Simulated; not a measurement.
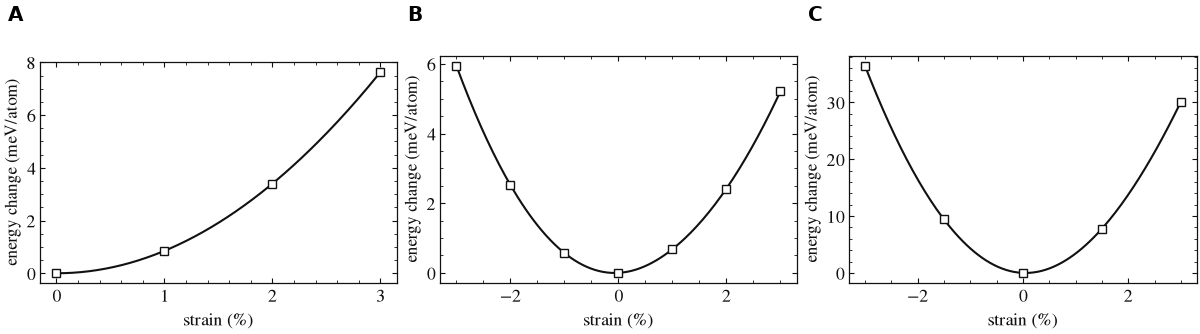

Each panel shows the energy change against strain for one of these solids: Cu, I4/mmm (No. 139), 11.5 Å³/atom, strain kind clamped c; Ru, P6_3/mmc (No. 194), 13.5 Å³/atom, strain kind shear ca; TaRu, P4/mmm (No. 123), 15.7 Å³/atom, strain kind biaxial ab.

Computed with an electronic-structure code: energy, stress and cell of a relaxed crystal along a series of strains, atoms and what the cell freedom names relaxed within the symmetry; stress is positive in compression; plane waves with PAW datasets, Γ-centred k mesh; energies extrapolated to zero smearing. Level: r2SCAN, no spin polarisation.

### Match the panels to the solids.

A is Ru (energy change from 0.00 meV/atom to 7.63 meV/atom); B is Cu (energy change from 0.00 meV/atom to 5.94 meV/atom); C is TaRu (energy change from 0.00 meV/atom to 36.41 meV/atom).

For Ru, limits of the calculation: given cell holds a small stress on this mesh.

For TaRu, limits of the calculation: given cell holds a small stress on this mesh.

Timing: 16 timed runs behind this (inputs of 2 atoms) took 11 s to 9.4 min of wall time each (median 77 s), on one thread of various AMD EPYC and Intel Xeon processors. The hosts were shared, so the times are rough. The program was a development build.
